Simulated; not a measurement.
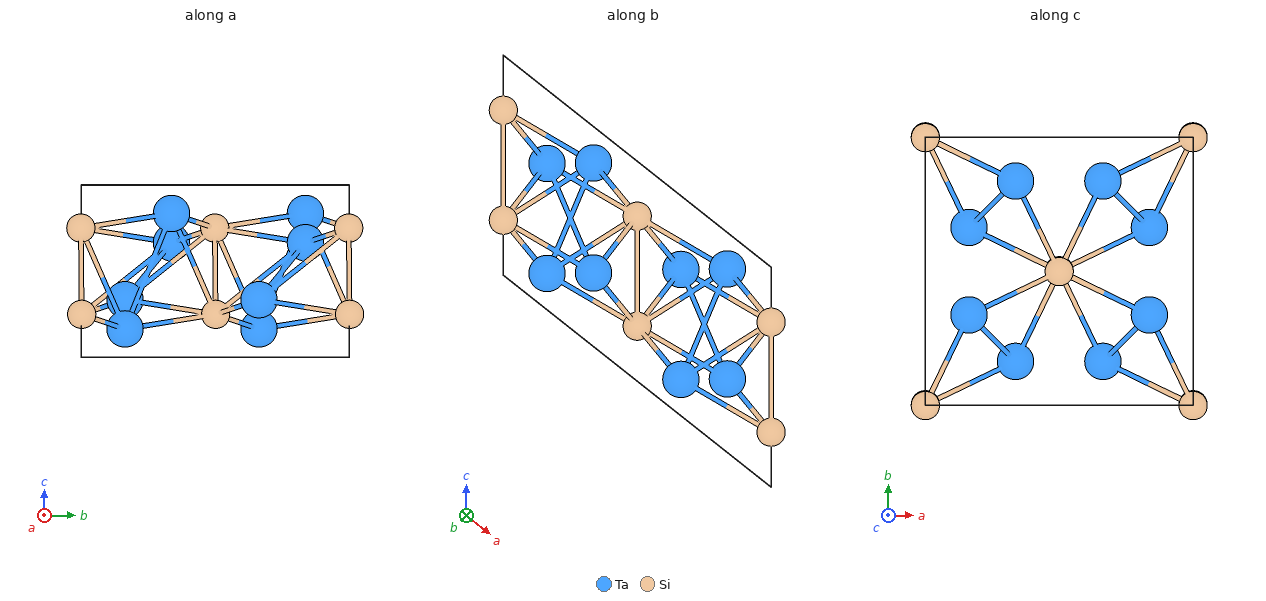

A ball-and-stick rendering, viewed along the a axis, along the b axis and along the c axis. One conventional unit cell is outlined, and atoms on its boundary appear in each equivalent place.

The cell is given by a = 7.89 Å, b = 6.19 Å, c = 5.08 Å, α = 90.00°, β = 128.36°, γ = 90.00°.

The composition is Ta2Si.

Which of the Bravais lattices applies?

Answer. Base-centred monoclinic.

Which of the 230 space groups is it?

Answer. C2/c (No. 15), with Ta on 8f and Si on 4e.

It goes back to a structure listed in the Materials Project. Later steps of the study changed the cell or its atoms. It was set up as input for a calculation with the program.

Timing: the PBE relaxation behind this was stopped at its time limit after 5.2 min of wall time on one thread of AMD EPYC 7R43 (Zen 3). Shared host; development build.
